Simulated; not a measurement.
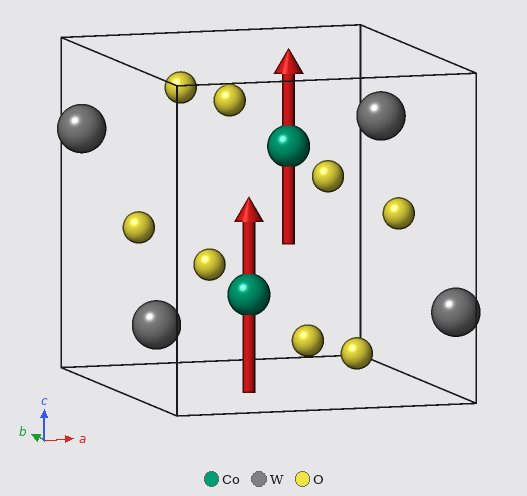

An orthographic spheres-only view of the structure, slightly off an axis. One simulation cell is framed, with atoms on its boundary repeated. Arrows are the site magnetic moments above 0.25 μB (those induced on non-metal atoms are left out); longer means larger, and red and blue are up and down (without spin-orbit coupling the axis itself is arbitrary).

This is a metastable state, 1 meV/atom above the lowest found for CoWO$_{4}$. Theory: DFT, PAW plane waves, PBE+U. Numerical settings: cutoff 420 eV, Brillouin-zone sampling on a 4×3×4 mesh, cold smearing of 0.025 eV, U_eff = 1.46 eV on Co d, collinear spins.

Question: Read the magnetic state from the picture.

Answer: Ferromagnetic (within this cell). Site moments: 2 Co +2.5 μB. The net spin moment of the whole cell is 6.0 μB, including what lies between the atoms and on sites without an arrow.

About the cell: it is a structure as deposited in the Crystallography Open Database, and it is unrelaxed. It was run through an electronic-structure code as a DFT input.

At this level of theory the cell isn't at rest (compressed, at 7 GPa and force components up to 0.7 eV/Å), so its distances can differ from those at equilibrium, the more so the softer the solid, and its magnetic state may change on relaxation.

The run behind this (12 atoms in its input) took 91 s of wall time on 2 threads (processor not recorded). The program was a development build.
